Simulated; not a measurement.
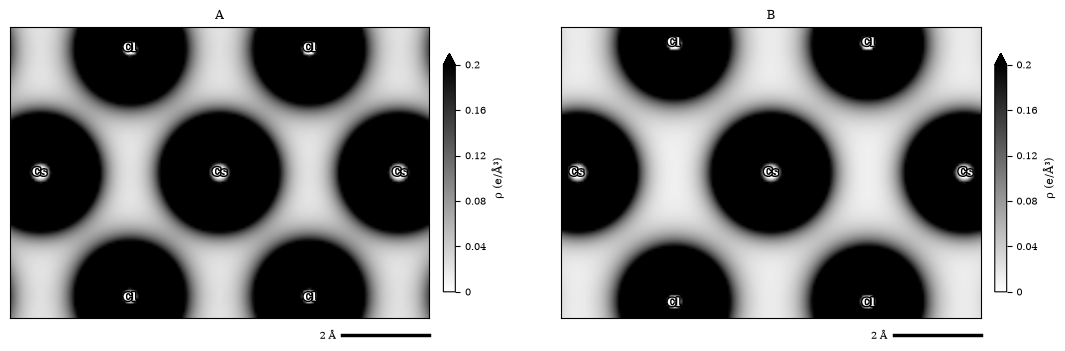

CsCl. The valence charge density (pseudo) of two cells that differ in size and shape, on the (011) plane of each (indices in the axes of the calculation cell), at one length scale and on one colour scale: B has 39.2 Å³ an atom and A 33.6.

Space group P4/mmm.

These are results of an electronic-structure code, DFT r2SCAN, scalar-relativistic, plane waves, PAW, not measurements.

The density is the valence pseudo-density of a PAW calculation; it isn't the true density close to the nuclei.

What changes from the larger cell to the smaller?

Answer. From the larger cell to the smaller, the shortest Cs–Cl contact goes from 3.72 to 3.52 Å, and the density at its midpoint from 0.05 to 0.07 e/Å³; the pressure goes from −1.4 to 1.1 GPa; the Kohn–Sham gap goes from 5.1 eV to 5.7 eV.

Of two timed runs behind this (r2SCAN single point; inputs of 2 atoms), the shorter took 7.7 s of wall time and the longer 9.8 s, on one thread of Arm Neoverse V1. The hosts were shared, and the program was a development build.
